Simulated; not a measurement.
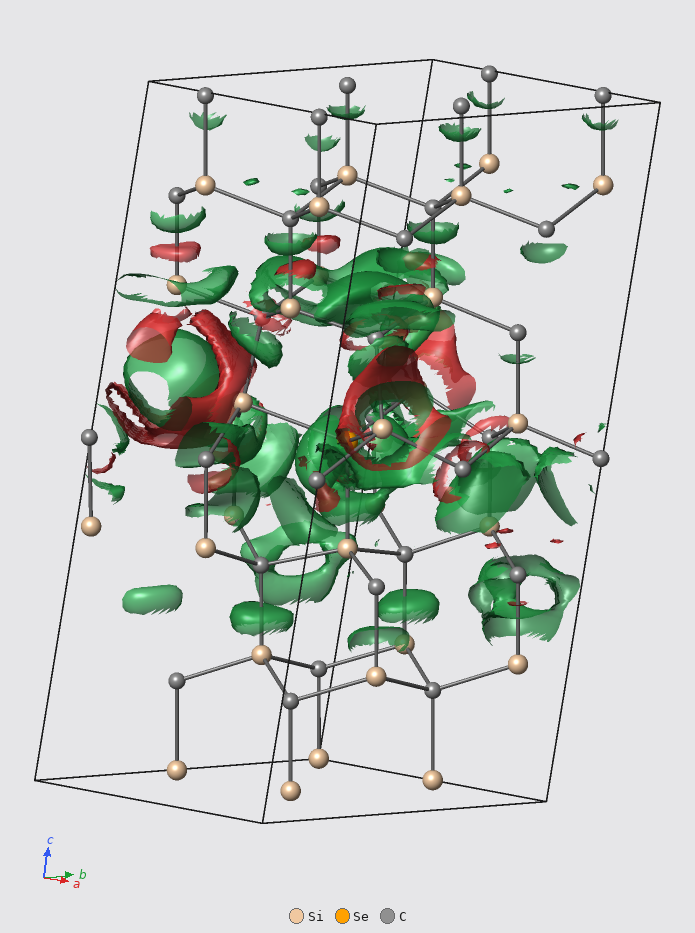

Se on a carbon site in SiC (48-site supercell, charge +1 at the neutral defect's positions). Change of density from the neutral defect, for each electron removed, positive where density is lost: green surfaces at +0.006 and red ones at −0.006 1/Å³, in the supercell (defect at the centre) seen at an oblique angle (the regions close to the nuclei are left out). Cores are masked to 0.8 Å (Si), 0.8 Å (Se) and 0.6 Å (C).

Host space group Cmc2_1; k mesh 2×2×2, Gaussian smearing of 0.05 eV; spin-polarised; the charge is compensated by a uniform background, with no correction for the cell's size. Periodic copies of the defect are only 6.2 Å apart, so its states may overlap. The defect started at one place with small seeded moments; other sites and spin states weren't tried.

These are results of DFT PBE, scalar-relativistic, plane waves, PAW, not measurements.

Core electrons are frozen (PAW), so the fields are smoothed inside the atomic spheres.

**Does the defect hold the charge?**

The map is the change of the whole density, so it holds the host's screening as well as the carrier: about 30 % of it stands above the even share that like atoms far from the site hold, and about 15 % lies on the five atoms within 2.4 Å of the site, out of 48. The largest shares are on the Se atom at the site (under 10 %) and three C atoms 3.1 Å from the site (15 % together).
- Shares are sums over atomic cells sized by the Bader volumes.
- The moment goes from 0.0 to 0.5 μB; a value that isn't whole means levels partly filled under the smearing.
- The charged cell has no gap at its Fermi level and the moment changes by less than the charge: the charge is exchanged largely with partly filled bands or levels, so in this small cell it isn't a clean charge state of the defect, whatever the isolated defect does.

Run times: 2.4 min (charged defect), 2.5 s (perfect supercell) and 2.5 min (neutral defect), on 4 threads of Intel(R) Xeon(R) 6975P-C (Granite Rapids), with other jobs on the host.
